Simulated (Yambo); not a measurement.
System: rocksalt KF, space group Fm-3m, 2 atoms in the primitive cell; cubic a = 5.344 Å. Starting point: PBEsol, PseudoDojo 0.4.1 SR PBEsol standard, no spin polarisation, no spin-orbit coupling, 6×6×6 k mesh, 1143 eV cutoff, fixed occupations (Yambo). Many-body step: G0W0 with frequency dependence of W plasmon pole, bands in the response 108, bands in the self-energy 108, cutoff of the response matrix 15 Ry and cutoff of exchange and Vxc 84 Ry.

In PBEsol the smallest gap over these k points is 6.06 eV, with direct gaps of 6.06 eV at Γ.

> What does G0W0 give?

Over the k points that were corrected, the smallest gap goes from 6.06 eV in PBEsol (direct at Γ) to 10.11 eV in G0W0 (direct at Γ), a change of +4.05 eV (+67 %). The quasiparticle weight (renormalisation factor) lies between 0.81 and 0.90 for the top filled and first empty levels.

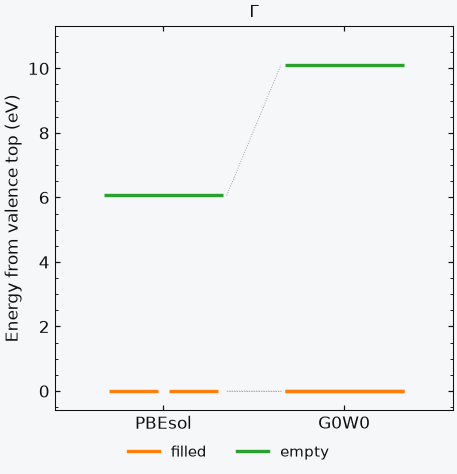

Levels at Γ in PBEsol and in G0W0, each set counted from its own valence top. Only the states that were corrected are drawn, so degenerate partners can be missing.

| k point | PBEsol direct gap (eV) | G0W0 direct gap (eV) |
| --- | --- | --- |
| Γ | 6.06 | 10.11 |

Bands, cutoffs and mesh are finite, so these values aren't at the basis limit.

The Yambo run behind this (2 atoms in its input) took 10 min of wall time on one thread of AMD EPYC 9R45 (Zen 5). The host was shared with other jobs. The ground-state run before it isn't counted.
